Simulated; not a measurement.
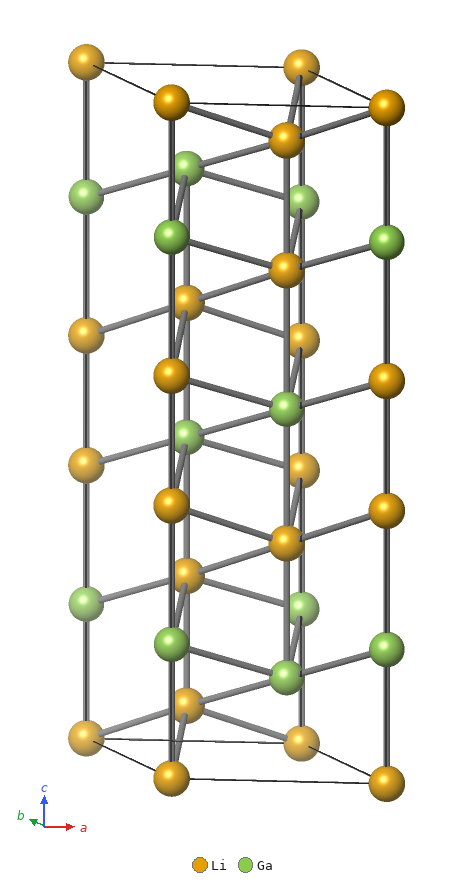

The image is a ball-and-stick drawing of a crystal, viewed slightly off an axis. The frame is the conventional unit cell; atoms at its boundary are shown with their periodic copies. Cell: a = 4.33 Å, b = 4.33 Å, c = 13.77 Å, α = 90.00°, β = 90.00°, γ = 120.00°.

Provenance: a structure as deposited in the Crystallography Open Database. Earlier steps of the study may have refined or changed the cell and positions. The program was used for an electronic-structure calculation on it.

> What can be read from this drawing?

It has the composition Li₃Ga₂. It belongs to space group R-3m (No. 166) and has a rhombohedral (trigonal R) lattice. The cell comprises 3 formula units: 9 Li, 6 Ga. Ga bonds to five Li and three Ga in a distorted cubic arrangement (about 2.6 to 2.8 Å to Li, 2.6 Å to Ga). Li takes two kinds of site: 6c with four Li and four Ga in a distorted cubic arrangement (about 2.7 Å to Li, 2.6 to 2.8 Å to Ga); 3a with six Li and two Ga in a cubic arrangement (about 2.7 Å to Li, 2.7 Å to Ga). The bonds build a three-dimensional framework.

Setup: unnamed code, DFT r2SCAN, scalar-relativistic, plane waves, PAW; a kinetic-energy cutoff of 500 eV, k-points about 0.14 Å⁻¹ apart, Gaussian smearing of 0.1 eV, no spin polarisation.

> Is it a metal or an insulator at this level of theory?

A metal: bands cross the Fermi level.

> How charged are the atoms, by the Bader scheme?

Li +0.84 e; Ga -1.26 e.

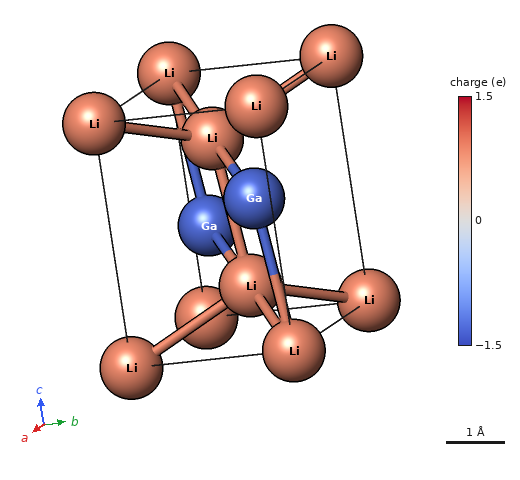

The atoms coloured by those charges. The run's cell of 5 atoms is drawn in a reduced setting, so axes and origin can differ from the first picture.

> Is the structure relaxed at this level of theory?

Yes. All forces vanish to within 0.01 eV/Å. The pressure is 0.0 GPa, close to zero.

Timing: a run of the r2SCAN single point behind this (5 atoms in its input) took 6.3 min of wall time on one thread of Intel Xeon at 2.5 GHz (Skylake/Cascade Lake), with a peak memory of 1.3 GiB. Command: `dft run input.yaml --threads 1 --pin off --max-ram 2560MiB --backend cpu --events-out ev --progress --plain --runs-dir out`. The host was shared, and the program was a development build.
